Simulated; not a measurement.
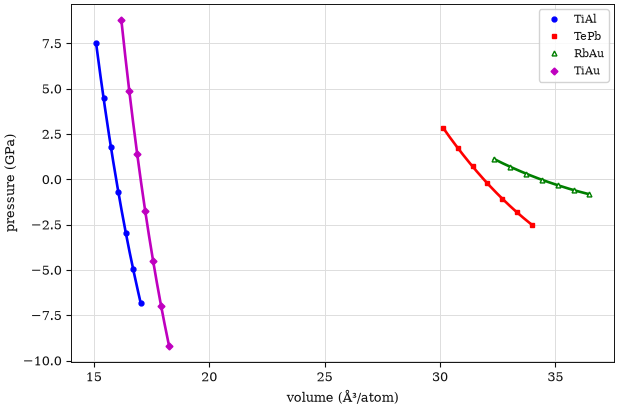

The figure shows the pressure against volume, with one curve for each compound, for RbAu, TePb, TiAl and TiAu (all in space group Pm-3m (No. 221)).

Calculation: plane-wave DFT, no spin polarisation; energies at scaled volumes of the given cell, shape and fractions fixed, counted from the fit's minimum, third-order Birch-Murnaghan fit. Level: r2SCAN.

- occupations: Fermi–Dirac
- smearing width: 0.05 eV
- potentials: built-in PAW
- wave cutoff: 500 eV
- density cutoff: 2000 eV

Settings that differ: TiAl: k mesh 8×8×8; TePb: k mesh 7×7×7; RbAu: k mesh 7×7×7; TiAu: k mesh 8×8×8.

Q: Order the curves by fitted equilibrium volume, smallest first.

A: TiAl 15.970, TiAu 17.030, TePb 31.894, RbAu 34.365 Å³/atom.

Q: Order the curves by fitted bulk modulus, smallest first.

A: RbAu 16.0, TePb 44.9, TiAl 120.2, TiAu 155.1 GPa.

Q: For TiAl: how does the pressure vary with volume?

A: It falls from 7.50 GPa at volume 15.10 Å³/atom to −6.80 GPa at 17.03 Å³/atom, and changes sign near 15.97 Å³/atom.

Q: For TePb: read off the course of the pressure.

A: It falls from 2.85 GPa at volume 30.13 Å³/atom to −2.50 GPa at 33.98 Å³/atom, and changes sign near 31.90 Å³/atom.

Q: For RbAu: how does the pressure vary with volume?

A: It falls from 1.12 GPa at volume 32.35 Å³/atom to −0.82 GPa at 36.47 Å³/atom, and changes sign near 34.37 Å³/atom.

Note: spin-orbit coupling left out, heavy elements (TePb, RbAu, TiAu).

Cost: 4 timed runs behind this (r2SCAN equation of state; inputs of 2 atoms) took 6.2 to 16 s of wall time each, on 2 threads of various AMD EPYC, Arm Neoverse and Intel Xeon processors. The hosts were shared, so the times are rough. The program was a development build.
